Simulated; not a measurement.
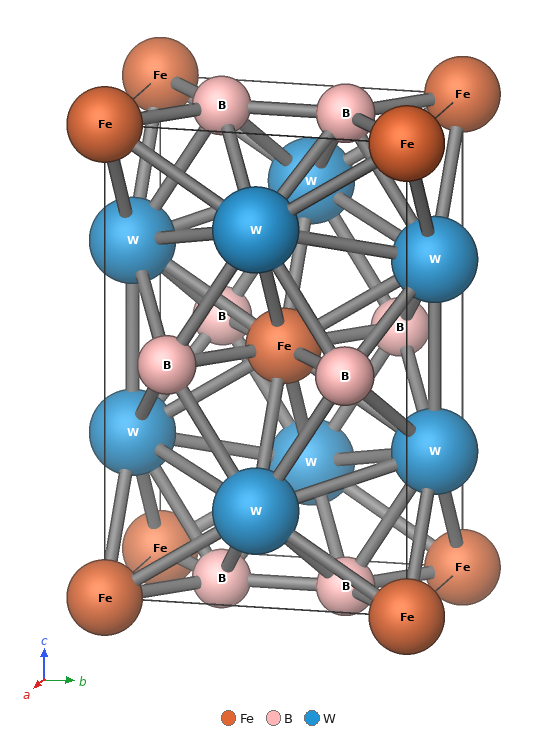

The figure gives a ball-and-stick picture of the atoms, viewed slightly off an axis. Lines trace the edges of the conventional unit cell. Cell: a = 3.17 Å, b = 4.59 Å, c = 7.14 Å, α = 90.00°, β = 90.00°, γ = 90.00°.

The cell started as a structure listed in the Materials Project. Earlier steps of the study may have refined or changed the cell and positions. An electronic-structure calculation with the program was run on it.

Question: Describe the crystal.

Answer: Its composition is FeB2W2. The symmetry is that of Immm (No. 71), on a body-centred orthorhombic lattice. The cell has 10 atoms, namely 2 Fe, 4 B, 4 W. Counting atoms within bonding range gives coordination numbers of Fe 12, B 9 and W 15. Some metal-metal contacts may not be counted.

Level of theory and settings: DFT LDA, scalar-relativistic, plane waves, PAW, plane-wave cutoff 420 eV, k-points about 0.17 Å⁻¹ apart, Gaussian smearing of 0.1 eV, no spin polarisation (a spin-restricted run, not always the ground state).

Question: What is the band gap, if any?

Answer: No gap: in this calculation bands cross the Fermi level.

Question: What net charge does each kind of atom have (Bader)?

Answer: Fe -0.15 e; B -0.67 e; W +0.74 e.

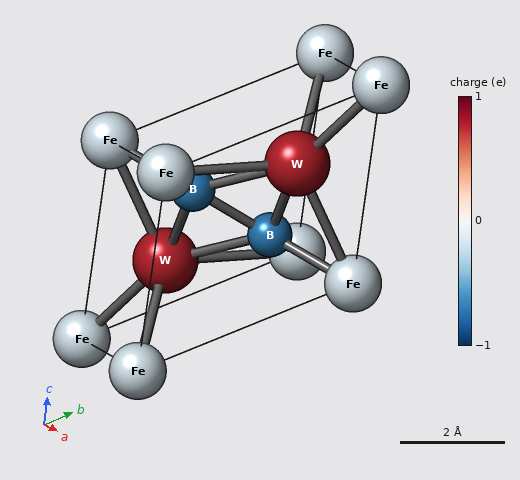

The atoms coloured by those charges. The run's cell of 5 atoms is drawn in a reduced setting, so axes and origin can differ from the first picture.

Question: Do the forces and the stress vanish for this geometry?

Answer: No. The largest force is 0.05 eV/Å, on B. The pressure is -14.9 GPa, so the cell would contract.

Timing: the LDA single point behind this (5 atoms in its input) took 75 s on one thread of AMD EPYC 9R45 (Zen 5), with a peak memory of 1.6 GiB. Command: `dft run input.yaml --threads 1 --pin off --max-ram 2560MiB --backend cpu --events-out ev --progress --plain --runs-dir out`. The host was shared with other jobs. The program was a development build.
